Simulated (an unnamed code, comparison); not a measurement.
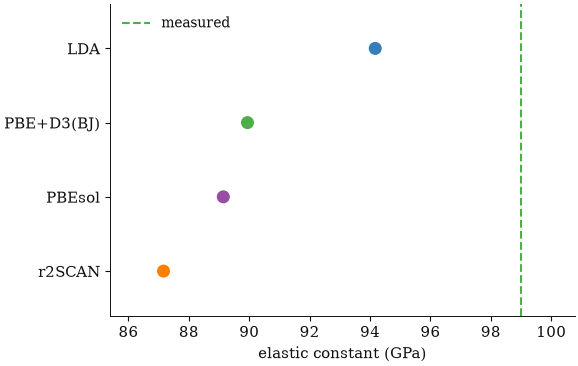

The plot gives the computed elastic constant C11 by several levels of theory beside the measured value for Sb (rhombohedral A7), space group R-3m (No. 166).

The given structure:
```xyz
2
Lattice="2.1542 1.2437 3.7580 -2.1542 1.2437 3.7580 0.0000 -2.4875 3.7580" Properties=species:S:1:pos:R:3 pbc="T T T"
Sb    0.0000    0.0000    2.6324
Sb    0.0000    0.0000    8.6416
```

Computed with the unnamed code: density functional and related methods for the ideal system with static nuclei, beside a published experiment.

The measurement: single crystal, quoted from earlier work.

Settings: LDA: 420 eV, k mesh 12×12×12, own relaxed cell; PBE+D3(BJ): 420 eV, k mesh 12×12×12, own relaxed cell; PBEsol: 420 eV, k mesh 12×12×12, own relaxed cell; r2SCAN: 500 eV, k mesh 12×12×12, own relaxed cell.

Where a cell is printed it is the start; the values come from the cell relaxed at the level named.

Q: What is the measured value?

A: The measured value is 99 GPa.

Q: Which level comes nearest, and how far is each from the measurement?

A: Nearest: LDA. From nearest to farthest: LDA 94.17 (−4.9 %); PBE+D3(BJ) 89.94 (−9.2 %); PBEsol 89.14 (−10.0 %); r2SCAN 87.16 (−12 %) (values in GPa).

Q: Do the levels err to one side?

A: All levels lie below the measurement.

Caveats: measured value quoted from an earlier experiment; about the measurement: Literature value quoted for comparison; about the measurement and the calculation: same tensor component of the same A7 phase; measured adiabatic value, presumably at room temperature, beside the static computed one; runs made as convergence tests (coarser mesh, lower cutoff, thinner slab) are left out here.

Notes kept with the whole set of runs made for this paper; some concern runs or levels that aren't shown here:
- Warning in the output of PBE+D3(BJ), cutoff lowered to 240 eV elastic on 12×12×12: Warning: basis.ecutwfc = 240 eV is below the records' recommended 420 eV, and the density's cutoff is lower with it unless basis.ecutrho_ratio is high enough to keep the records' density cutoff: compare with a run at a higher cutoff
- The PBE+D3(BJ), cutoff lowered to 240 eV energy-volume fit is poor and is not used.
- The r2SCAN energy-volume fit is poor and is not used.
- Cells, moduli and phonons were computed without spin-orbit coupling.
- The crystal is metallic or has a gap under 0.25 eV in these runs, so it is treated with smearing and without the long-range dipole term; phonons and elastic constants depend on mesh and smearing, which were not converged separately.
- The levels marked 'coarse k mesh' or 'cutoff lowered' are unconverged on purpose, to show what the saving costs.
- The program warns that the elastic constants are loosely converged in the runs of PBE+D3(BJ), cutoff lowered to 240 eV.
- The runs used are flagged as follows: the cutoff lies below the one recommended for the datasets (PBE+D3(BJ), cutoff lowered to 240 eV elastic on 12×12×12); the strain steps of the elastic run disagree (PBE+D3(BJ), cutoff lowered to 240 eV elastic on 12×12×12).
- The levels differ in their occupations: smearing of 0.15 eV for PBE+D3(BJ), coarse k mesh, LDA, PBE+D3(BJ), PBEsol, r2SCAN; smearing of 0.1 eV for PBE+D3(BJ), cutoff lowered to 240 eV.

Cost: 13 of the runs behind this (unnamed code; inputs of 2 atoms) needed 10 s to 21 min of wall time each (median 2.3 min), on 1 to 2 threads of various AMD EPYC, Arm Neoverse and Intel Xeon processors. For example: LDA cell relaxation, 28 s on 2 threads; r2SCAN cell relaxation, 53 s on 2 threads; PBEsol cell relaxation, 54 s on one thread; LDA elastic-constant run, 7 min on 2 threads; r2SCAN elastic-constant run, 11 min on 2 threads; PBE+D3(BJ) elastic-constant run (3 runs), 2.3 to 21 min each on one thread. Launch command of the longest: `dft run input.yaml --threads 1 --pin off --max-ram 2560MiB --backend cpu --events-out ev --progress --plain --runs-dir out`. Each time covers all that its run computed. The hosts were shared, and the unnamed code was a development build.
